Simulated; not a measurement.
Si16BC16 (cell charge +1, with a compensating background) (cell with a defect)

The calculation's input:

```
crystal:
  lattice:
    - [3.0919365181, -5.3553911431, 0.0]
    - [-6.1838730361, 0.0, 0.0]
    - [0.0, 0.0, -10.1485845747]
  atoms:
    - { symbol: Si, position: [0.1666666667, 0.3333333333, 0.2502091465] }
    - { symbol: Si, position: [0.1666666667, 0.3333333333, 0.7502091465] }
    - { symbol: Si, position: [0.6666666667, 0.3333333333, 0.2502091465] }
    - { symbol: Si, position: [0.6666666667, 0.3333333333, 0.7502091465] }
    - { symbol: Si, position: [0.1666666667, 0.8333333333, 0.2502091465] }
    - { symbol: Si, position: [0.1666666667, 0.8333333333, 0.7502091465] }
    - { symbol: Si, position: [0.6666666667, 0.8333333333, 0.2502091465] }
    - { symbol: Si, position: [0.6666666667, 0.8333333333, 0.7502091465] }
    - { symbol: Si, position: [0.3333333333, 0.1666666667, 0.0002091465] }
    - { symbol: Si, position: [0.3333333333, 0.1666666667, 0.5002091465] }
    - { symbol: Si, position: [0.8333333333, 0.1666666667, 0.0002091465] }
    - { symbol: Si, position: [0.8333333333, 0.1666666667, 0.5002091465] }
    - { symbol: Si, position: [0.3333333333, 0.6666666667, 0.0002091465] }
    - { symbol: Si, position: [0.3333333333, 0.6666666667, 0.5002091465] }
    - { symbol: Si, position: [0.8333333333, 0.6666666667, 0.0002091465] }
    - { symbol: Si, position: [0.8333333333, 0.6666666667, 0.5002091465] }
    - { symbol: C, position: [0.1666666667, 0.3333333333, 0.0622908535] }
    - { symbol: C, position: [0.1666666667, 0.3333333333, 0.5622908535] }
    - { symbol: C, position: [0.6666666667, 0.3333333333, 0.0622908535] }
    - { symbol: C, position: [0.6666666667, 0.3333333333, 0.5622908535] }
    - { symbol: C, position: [0.1666666667, 0.8333333333, 0.0622908535] }
    - { symbol: C, position: [0.1666666667, 0.8333333333, 0.5622908535] }
    - { symbol: C, position: [0.6666666667, 0.8333333333, 0.0622908535] }
    - { symbol: C, position: [0.6666666667, 0.8333333333, 0.5622908535] }
    - { symbol: C, position: [0.3333333333, 0.1666666667, 0.3122908535] }
    - { symbol: C, position: [0.3333333333, 0.1666666667, 0.8122908535] }
    - { symbol: C, position: [0.8333333333, 0.1666666667, 0.3122908535] }
    - { symbol: C, position: [0.8333333333, 0.1666666667, 0.8122908535] }
    - { symbol: C, position: [0.3333333333, 0.6666666667, 0.3122908535] }
    - { symbol: C, position: [0.3333333333, 0.6666666667, 0.8122908535] }
    - { symbol: C, position: [0.8333333333, 0.6666666667, 0.3122908535] }
    - { symbol: C, position: [0.8333333333, 0.6666666667, 0.8122908535] }
    - { symbol: B, position: [-0.0042711889, 0.0193363585, 0.9186222968] }
total_charge: 1
basis:
  ecutwfc: 420
  xc_grid: 2
kpoints:
  mp_grid: { grid: [2, 2, 2], shift: [0.0, 0.0, 0.0] }
hamiltonian:
  xc: pbe
scf:
  occupations: { method: gaussian, width: 0.02 }
output:
  forces: true
  stress: false
  eigenvalues: true
  write_density: true
  write_potential: true
  elf: true
  volumetric_format: npy
relax:
  adjacent_minimum: "off"
  f_tol: 0.02
  max_steps: 60
```

Command:

```sh
dft run input.yaml --threads 4 --pin off --max-ram 10240MiB --backend cpu --events-out ev --progress --plain --runs-dir out
```

The fields are those of the run's last geometry, not of the input's.

Computed with DFT PBE, scalar-relativistic, plane waves, PAW.

Q: Predict the valence pseudo-density and electron localisation function between the atoms.

A: B–C (1.76 Å): ρ at the midpoint is about 0.84 e/Å³; the ELF peaks at about 0.75 between the atoms.
Si–C (1.85 Å): the density is about 0.93 e/Å³ at the midpoint; the ELF peaks at about 0.95 between the atoms.
Si–B (2.22 Å): ρ is about 0.44 e/Å³ halfway; the ELF is about 0.45 at the midpoint.
Si–C (1.90 Å): ρ is about 0.85 e/Å³ halfway; the ELF peaks at about 0.90 between the atoms, as expected for a shared electron pair.

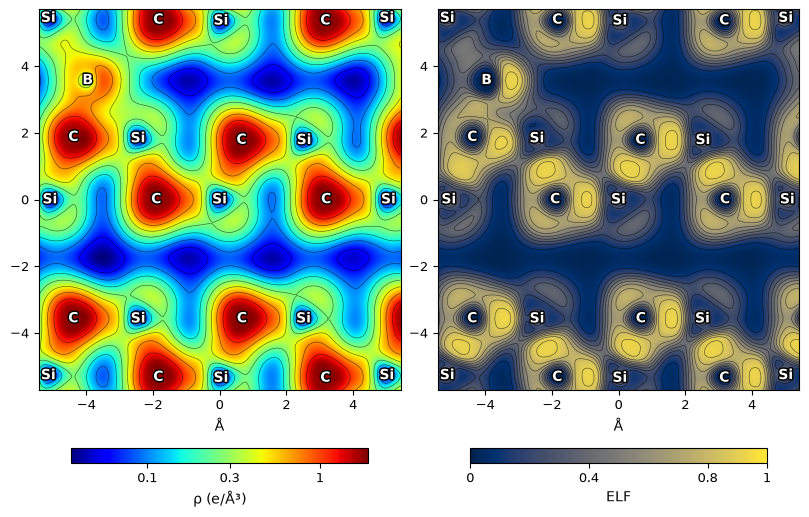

Computed valence pseudo-density and electron localisation function on the (110) plane of the calculation cell, in this order. 

Timing: a run of the PBE relaxation behind this (33 atoms in its input) took 45 s on 4 threads of Arm Neoverse V1, with a peak memory of 1.2 GiB. The host was shared, so the time is rough. The program was a development build.
